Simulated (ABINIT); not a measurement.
# G0W0 calculation of SiO2 (part 1 of 4)

SiO2 (P4₂/mnm, 6 atoms in the cell), computed with Kohn-Sham DFT of a periodic cell, LDA, PseudoDojo NC SR LDA v0.4.1 standard, G0W0, no spin polarisation (ABINIT 10.8.3).

The structure derives from a Materials Project entry.

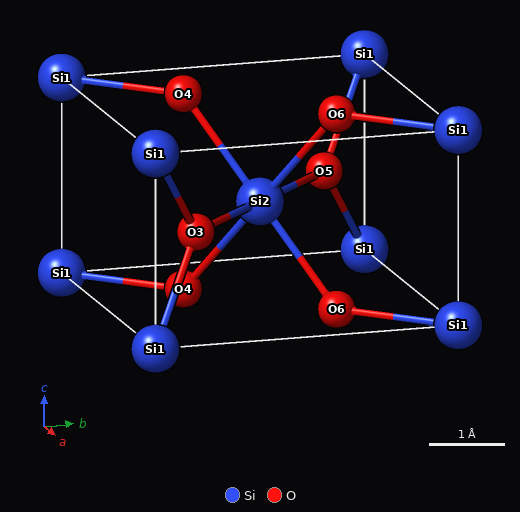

The structure (ball-and-stick view of the cell of the calculation, seen slightly off an axis; atoms are numbered from 1 in the order of the input). An atom can appear more than once, as a periodic image. Near neighbours in the periodic cell (some may lie outside the picture): Si has 6 O at 1.78 to 1.84 Å; O has 3 Si at 1.78 to 1.84 Å.

## The input
```
# Datasets
ndtset 4

# Pseudopotentials
pp_dirpath "./"
pseudos "Si.upf, O.upf"

# Structure
acell 4.233169 4.233169 2.693495 Angstrom
rprim
     1.0000000000     0.0000000000     0.0000000000
     0.0000000000     1.0000000000     0.0000000000
     0.0000000000     0.0000000000     1.0000000000
ntypat 2
znucl 14 8
natom 6
typat 1 1 2 2 2 2
xred
            0.0            0.0            0.0
            1/2            1/2            1/2
   0.8068390000   0.1931610000            1/2
   0.3068390000   0.3068390000            0.0
   0.1931610000   0.8068390000            1/2
   0.6931610000   0.6931610000            0.0

# Plane-wave basis
ecut 952.398519 eV

# k points
kptopt 1
ngkpt 4 4 6
nshiftk 1
shiftk 0.0 0.0 0.0
istwfk *1

# Exchange and correlation
ixc 7

# Bands and occupations
occopt 1

# SCF cycle
nstep 80
diemac 6.0

# Output
iomode 3
prteig 0
prtebands 0

# Dataset 1: ground state
nband1 16
tolvrs1 1.0e-12
prtden1 1
prtwf1 0

# Dataset 2: empty bands at fixed density
iscf2 -2
getden2 1
nband2 198
nbdbuf2 18
tolwfr2 1.0e-12
nstep2 120
prtden2 0

# Dataset 3: screening
optdriver3 3
getwfk3 2
nband3 180
ecuteps3 8.0
ecutwfn3 21.0
inclvkb3 2
ppmodel3 4
nfreqim3 0

# Dataset 4: self-energy
optdriver4 4
getwfk4 2
nband4 180
ecuteps4 8.0
ecutsigx4 35.0
ecutwfn4 35.0
symsigma4 1
getscr4 3
getden4 1
ppmodel4 4
gw_qprange4 0
```

Hardware: 4 threads of Intel Xeon (Granite Rapids), 128 GiB of memory available, shared host.

Launch command:
```bash
mpirun --bind-to none -np 4 abinit run.abi > log 2>&1
```

## The program's output
```
.Version 10.8.3 of ABINIT
 DATASET    1 : space group P4_2/m n m (#136); Bravais tP (primitive tetrag.)
================================================================================
 Values of the parameters that define the memory need for DATASET  1.
     intxc =       0    ionmov =       0      iscf =       7    lmnmax =       6
     lnmax =       6     mgfft =      45  mpssoang =       3    mqgrid =    3001
     natom =       6  nloc_mem =       1    nspden =       1   nspinor =       1
    nsppol =       1      nsym =      16    n1xccc =    2501    ntypat =       2
    occopt =       1   xclevel =       1
       mpw =        3240          nfft =       60750          nkpt =          24
================================================================================
================================================================================

 DATASET    2 : space group P4_2/m n m (#136); Bravais tP (primitive tetrag.)
================================================================================
 Values of the parameters that define the memory need for DATASET  2.
     intxc =       0    ionmov =       0      iscf =      -2    lmnmax =       6
     lnmax =       6     mgfft =      45  mpssoang =       3    mqgrid =    3001
     natom =       6  nloc_mem =       1    nspden =       1   nspinor =       1
    nsppol =       1      nsym =      16    n1xccc =    2501    ntypat =       2
    occopt =       1   xclevel =       1
       mpw =        3240          nfft =       60750          nkpt =          24
================================================================================
================================================================================

 DATASET    3 : space group P4_2/m n m (#136); Bravais tP (primitive tetrag.)
================================================================================
 Values of the parameters that define the memory need for DATASET  3.
     intxc =       0    ionmov =       0      iscf =       7    lmnmax =       6
     lnmax =       6     mgfft =      36  mpssoang =       3    mqgrid =    3001
     natom =       6  nloc_mem =       1    nspden =       1   nspinor =       1
    nsppol =       1      nsym =      16    n1xccc =    2501    ntypat =       2
    occopt =       1   xclevel =       1
       mpw =        1527          nfft =       31104          nkpt =          24
================================================================================
================================================================================

 DATASET    4 : space group P4_2/m n m (#136); Bravais tP (primitive tetrag.)
================================================================================
 Values of the parameters that define the memory need for DATASET  4.
     intxc =       0    ionmov =       0      iscf =       7    lmnmax =       6
     lnmax =       6     mgfft =      45  mpssoang =       3    mqgrid =    3001
     natom =       6  nloc_mem =       1    nspden =       1   nspinor =       1
    nsppol =       1      nsym =      16    n1xccc =    2501    ntypat =       2
    occopt =       1   xclevel =       1
       mpw =        3240          nfft =       60750          nkpt =          24
================================================================================
================================================================================

--------------------------------------------------------------------------------
------------- Echo of variables that govern the present computation ------------
--------------------------------------------------------------------------------
 -outvars: echo values of preprocessed input variables --------
            acell      7.9995300547E+00  7.9995300547E+00  5.0899678715E+00 Bohr
              amu      2.80855000E+01  1.59994000E+01
           diemac      6.00000000E+00
             ecut1     3.50000000E+01 Hartree
             ecut2     3.50000000E+01 Hartree
             ecut3     2.10000000E+01 Hartree
             ecut4     3.50000000E+01 Hartree
          ecuteps1     0.00000000E+00 Hartree
          ecuteps2     0.00000000E+00 Hartree
          ecuteps3     8.00000000E+00 Hartree
          ecuteps4     8.00000000E+00 Hartree
         ecutsigx1     0.00000000E+00 Hartree
         ecutsigx2     0.00000000E+00 Hartree
         ecutsigx3     0.00000000E+00 Hartree
         ecutsigx4     3.50000000E+01 Hartree
          ecutwfn1     0.00000000E+00 Hartree
          ecutwfn2     0.00000000E+00 Hartree
          ecutwfn3     2.10000000E+01 Hartree
          ecutwfn4     3.50000000E+01 Hartree
           getden1          0
           getden2          1
           getden3          0
           getden4          1
           getscr1          0
           getscr2          0
           getscr3          0
           getscr4          3
           getwfk1          0
           getwfk2          0
           getwfk3          2
           getwfk4          2
             iscf1          7
             iscf2         -2
             iscf3          7
             iscf4          7
              ixc           7
           jdtset        1    2    3    4
         kptrlatt        4    0    0      0    4    0      0    0    6
          kptrlen      3.05398072E+01
            natom           6
            nband1         16
            nband2        198
            nband3        180
            nband4        180
           nbdbuf1          0
           nbdbuf2         18
           nbdbuf3          0
           nbdbuf4          0
           ndtset           4
          nfreqim1         -1
          nfreqim2         -1
          nfreqim3          0
          nfreqim4         -1
            ngfft1         45      45      30
            ngfft2         45      45      30
            ngfft3         36      36      24
            ngfft4         45      45      30
             nkpt          24
           npweps1          0
           npweps2          0
           npweps3        335
           npweps4        335
          npwsigx1          0
          npwsigx2          0
          npwsigx3          0
          npwsigx4       3217
            nstep1         80
            nstep2        120
            nstep3         80
            nstep4         80
             nsym          16
           ntypat           2
        optdriver1          0
        optdriver2          0
        optdriver3          3
        optdriver4          4
          ppmodel1          1
          ppmodel2          1
          ppmodel3          4
          ppmodel4          4
           prtden1          1
           prtden2          0
           prtden3          1
           prtden4          1
        prtebands           0
           prteig           0
            prtwf1          0
            prtwf2          1
            prtwf3          1
            prtwf4          1
          spgroup         136
           tolvrs1     1.00000000E-12
           tolvrs2     0.00000000E+00
           tolvrs3     0.00000000E+00
           tolvrs4     0.00000000E+00
           tolwfr1     0.00000000E+00
           tolwfr2     1.00000000E-12
           tolwfr3     0.00000000E+00
           tolwfr4     0.00000000E+00
            typat      1  1  2  2  2  2
           xangst      0.0000000000E+00  0.0000000000E+00  0.0000000000E+00
                       2.1165845000E+00  2.1165845000E+00  1.3467475000E+00
                       3.4154858428E+00  8.1768315721E-01  1.3467475000E+00
                       1.2989013428E+00  1.2989013428E+00  0.0000000000E+00
                       8.1768315721E-01  3.4154858428E+00  1.3467475000E+00
                       2.9342676572E+00  2.9342676572E+00  0.0000000000E+00
            xcart      0.0000000000E+00  0.0000000000E+00  0.0000000000E+00
                       3.9997650273E+00  3.9997650273E+00  2.5449839358E+00
                       6.4543328298E+00  1.5451972249E+00  2.5449839358E+00
                       2.4545678024E+00  2.4545678024E+00  0.0000000000E+00
                       1.5451972249E+00  6.4543328298E+00  2.5449839358E+00
                       5.5449622522E+00  5.5449622522E+00  0.0000000000E+00
             xred      0.0000000000E+00  0.0000000000E+00  0.0000000000E+00
                       5.0000000000E-01  5.0000000000E-01  5.0000000000E-01
                       8.0683900000E-01  1.9316100000E-01  5.0000000000E-01
                       3.0683900000E-01  3.0683900000E-01  0.0000000000E+00
                       1.9316100000E-01  8.0683900000E-01  5.0000000000E-01
                       6.9316100000E-01  6.9316100000E-01  0.0000000000E+00
            znucl       14.00000    8.00000

================================================================================

 chkinp: Checking input parameters for consistency, jdtset=   1.

 chkinp: Checking input parameters for consistency, jdtset=   2.

 chkinp: Checking input parameters for consistency, jdtset=   3.

 chkinp: Checking input parameters for consistency, jdtset=   4.

================================================================================
== DATASET  1 ==================================================================

--- !DatasetInfo
iteration_state: {dtset: 1, }
dimensions: {natom: 6, nkpt: 24, mband: 16, nsppol: 1, nspinor: 1, nspden: 1, mpw: 3240, }
cutoff_energies: {ecut:  35.0, pawecutdg:  -1.0, }
electrons: {nelect:   3.20000000E+01, charge:   0.00000000E+00, occopt:   1.00000000E+00, tsmear:   1.00000000E-02, }
meta: {optdriver: 0, ionmov: 0, optcell: 0, iscf: 7, paral_kgb: 0, }
...

 Exchange-correlation functional for the present dataset will be:
  LDA: Perdew-Wang 92 LSD fit to Ceperley-Alder data - ixc=7
  J.P.Perdew and Y.Wang, PRB 45, 13244 (1992)

 Real(R)+Recip(G) space primitive vectors, cartesian coordinates (Bohr,Bohr^-1):
 R(1)=  7.9995301  0.0000000  0.0000000  G(1)=  0.1250073  0.0000000  0.0000000
 R(2)=  0.0000000  7.9995301  0.0000000  G(2)=  0.0000000  0.1250073  0.0000000
 R(3)=  0.0000000  0.0000000  5.0899679  G(3)=  0.0000000  0.0000000  0.1964649
 Unit cell volume ucvol=  3.2571967E+02 bohr^3
 Angles (23,13,12)=  9.00000000E+01  9.00000000E+01  9.00000000E+01 degrees

 getcut: wavevector=  0.0000  0.0000  0.0000  ngfft=  45  45  30
         ecut(hartree)=     35.000   => boxcut(ratio)=   2.06533

--- Pseudopotential description ------------------------------------------------
- pspini: atom type   1  psp file is ./Si.upf
  14.00000   4.00000  180309                  znucl, zion, pspdat
12 -1012 2 -1 1510                            pspcod,pspxc,lmax,lloc,mmax
     nproj     2     2     2

- pspini: atom type   2  psp file is ./O.upf
   8.00000   6.00000  201201                  znucl, zion, pspdat
12 -1012 2 -1 926                             pspcod,pspxc,lmax,lloc,mmax
     nproj     2     2     1

   1.23015752E+03                                ecore*ucvol(ha*bohr**3)
--------------------------------------------------------------------------------

================================================================================

--- !BeginCycle
iteration_state: {dtset: 1, }
solver: {iscf: 7, nstep: 80, nline: 4, wfoptalg: 0, }
tolerances: {tolvrs: 1.00E-12, }
...

     iter   Etot(hartree)      deltaE(h)  residm     vres2
 ETOT  1  -74.510484666449    -7.451E+01 3.834E-01 4.331E+02
 ETOT  2  -74.702675812510    -1.922E-01 2.349E-01 3.282E+02
 ETOT  3  -74.864670364809    -1.620E-01 2.088E-02 5.104E+00
 ETOT  4  -74.866787257415    -2.117E-03 5.420E-04 1.636E-02
 ETOT  5  -74.866796513499    -9.256E-06 1.897E-05 2.824E-04
 ETOT  6  -74.866796721459    -2.080E-07 8.559E-07 4.432E-05
 ETOT  7  -74.866796743149    -2.169E-08 5.009E-08 5.890E-07
 ETOT  8  -74.866796743698    -5.482E-10 2.520E-09 2.746E-09
 ETOT  9  -74.866796743717    -1.947E-11 1.674E-10 8.346E-12
 ETOT 10  -74.866796743719    -1.677E-12 8.705E-12 1.766E-13

 At SCF step   10       vres2   =  1.77E-13 < tolvrs=  1.00E-12 =>converged.

 Cartesian components of stress tensor (hartree/bohr^3)
  sigma(1 1)=  6.00515219E-04  sigma(3 2)=  0.00000000E+00
  sigma(2 2)=  6.00515219E-04  sigma(3 1)=  0.00000000E+00
  sigma(3 3)=  6.50336964E-04  sigma(2 1)=  0.00000000E+00

--- !ResultsGS
iteration_state: {dtset: 1, }
comment   : Summary of ground state results
lattice_vectors:
- [  7.9995301,   0.0000000,   0.0000000, ]
- [  0.0000000,   7.9995301,   0.0000000, ]
- [  0.0000000,   0.0000000,   5.0899679, ]
lattice_lengths: [   7.99953,    7.99953,    5.08997, ]
lattice_angles: [ 90.000,  90.000,  90.000, ] # degrees, (23, 13, 12)
lattice_volume:   3.2571967E+02
convergence: {deltae: -1.677E-12, res2:  1.766E-13, residm:  8.705E-12, diffor: null, }
etotal    :  -7.48667967E+01
entropy   :   0.00000000E+00
fermie    :   2.38118548E-01
cartesian_stress_tensor: # hartree/bohr^3
- [  6.00515219E-04,   0.00000000E+00,   0.00000000E+00, ]
- [  0.00000000E+00,   6.00515219E-04,   0.00000000E+00, ]
- [  0.00000000E+00,   0.00000000E+00,   6.50336964E-04, ]
pressure_GPa:  -1.8156E+01
xred      :
- [  0.0000E+00,   0.0000E+00,   0.0000E+00, Si]
- [  5.0000E-01,   5.0000E-01,   5.0000E-01, Si]
- [  8.0684E-01,   1.9316E-01,   5.0000E-01,  O]
- [  3.0684E-01,   3.0684E-01,   0.0000E+00,  O]
- [  1.9316E-01,   8.0684E-01,   5.0000E-01,  O]
- [  6.9316E-01,   6.9316E-01,   0.0000E+00,  O]
cartesian_forces: # hartree/bohr
- [ -7.22801448E-20,  -0.00000000E+00,  -0.00000000E+00, ]
- [ -7.22801448E-20,  -0.00000000E+00,  -0.00000000E+00, ]
- [  2.61859247E-03,  -2.61859247E-03,  -0.00000000E+00, ]
- [  2.61859247E-03,   2.61859247E-03,  -0.00000000E+00, ]
- [ -2.61859247E-03,   2.61859247E-03,  -0.00000000E+00, ]
- [ -2.61859247E-03,  -2.61859247E-03,  -0.00000000E+00, ]
force_length_stats: {min:   7.22801448E-20, max:   3.70324898E-03, mean:   2.46883266E-03, }
...

 Integrated electronic density in atomic spheres:
 ------------------------------------------------
 Atom  Sphere_radius  Integrated_density
    1        2.00000          1.99936630
    2        2.00000          1.99650330
    3        2.00000          6.50882555
    4        2.00000          6.50465606
    5        2.00000          6.50882555
    6        2.00000          6.50465606
================================================================================

 ----iterations are completed or convergence reached----
```

Run time: the ABINIT run behind this (6 atoms in its input) needed 6.6 min on 4 MPI ranks of Intel Xeon 6975P-C (Granite Rapids). The machine was shared with other jobs.
